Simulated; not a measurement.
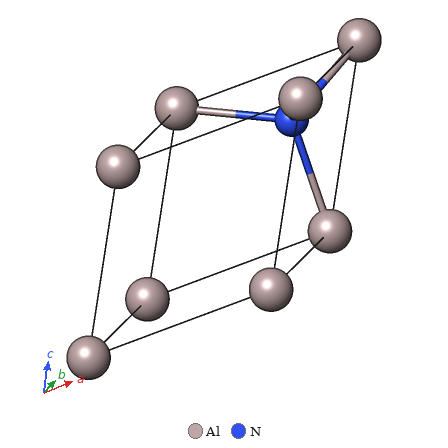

System: substitution (removed N, added As) in AlN. The picture shows the cell.

Starting cell:
```yaml
crystal:
  lattice:
    - [0.00000, 2.20160, 2.20160]
    - [2.20160, 0.00000, 2.20160]
    - [2.20160, 2.20160, 0.00000]
  atoms:
    - { symbol: Al, position: [0.00000, 0.00000, 0.00000] }
    - { symbol: N, position: [0.75000, 0.75000, 0.75000] }
```

Calculation: charge states of a point defect in a periodic supercell, each relaxed, energies over the elements' standard states with the Fermi level at the host's valence band top, point-charge and potential alignment terms added, no band filling term, levels over that top; plane waves with PAW datasets; energies extrapolated to zero smearing. Level: PBE, allowed.

- host atoms in supercell: 32
- wave cutoff: 420 eV
- k mesh: 2×2×2
- occupations: Gaussian
- smearing width: 0.01 eV
- k shift: (0.5, 0.5, 0.5) (mesh steps)
- start displacement: 0.05 Å
- defect kind: substitution
- removed element: N
- added element: As
- defect place: (0.75, 0.75, 0.75) (fraction of the host cell vector)
- host gap: 3.312 eV
- static dielectric xx yy zz: (8.66, 8.66, 8.66)

Describe the result: the formation energy of each charge state against the Fermi level.

The stable charge changes at 0.66 eV (+1/0) above the valence band top. Of the charges run, the lowest is +1 at the valence band top, 0 at mid-gap and 0 at the conduction band bottom, 3.31 eV higher. With the Fermi level at mid-gap the formation energy is 5.4 eV against the elements' standard states.

| charge | formation energy with the Fermi level at the valence band top (eV) |
| --- | --- |
| +1 | 4.70 |
| 0 | 5.36 |
| −1 | 9.08 |

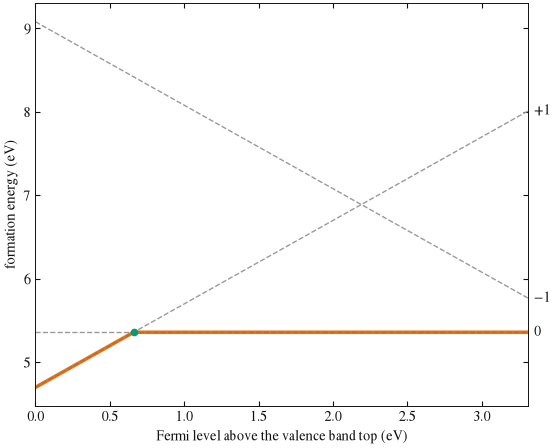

The thick line follows the lowest charge state; the axis spans the host's computed gap.

Note: charged cell in a neutralising background; coarse k mesh; fractional moment from partly filled bands; narrow smearing for a metal; potential alignment in doubt; random start near the defect, other minima possible; small supercell.

Wall time of the runs with 32 atoms in the input: PBE single point, 1.1 s on 4 threads of AMD EPYC 9R45 (Zen 5); PBE relaxation (3 runs), 15 to 39 s each on 4 threads of Intel Xeon 6975P-C (Granite Rapids). Launch command: `dft run input.yaml --threads 4 --pin off --max-ram 10240MiB --backend cpu --events-out ev --progress --plain --runs-dir out`. Each time covers all that its run computed. The machines were shared with other jobs. The program was a development build.
